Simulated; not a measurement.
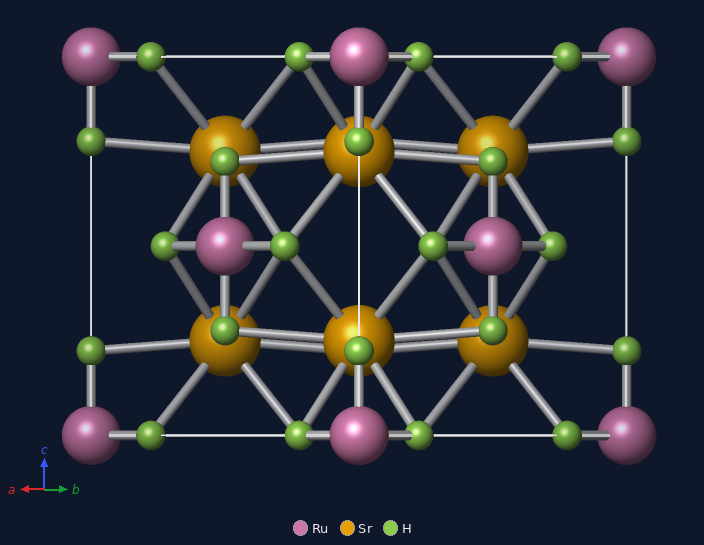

The figure gives a ball-and-stick picture of the atoms, viewed along [110]. One conventional unit cell is framed, with atoms on its boundary repeated.

The cell measures a = 7.68 Å, b = 7.68 Å, c = 7.68 Å, α = 90.00°, β = 90.00°, γ = 90.00°.

Treated as bonds: H–Ru up to 2.16 Å, H–Sr up to 3.04 Å (cut-off distances).

The composition is Sr2H6Ru.

### Which Bravais lattice does it have?

Face-centred cubic.

### Which atoms are bonded to H?

Four Sr and one Ru in a distorted square pyramidal arrangement (about 2.7 Å to Sr, 1.7 Å to Ru).

### In how many dimensions do the bonds extend?

The bonds build a three-dimensional framework.

The model is a structure as deposited in the Crystallography Open Database, scaled to 103.3 % of the listed volume; its atoms and cell weren't optimised. It went into a calculation with the program.

The run behind this (9 atoms in its input) took 78 s of wall time on one thread (processor not recorded). The program was a development build.
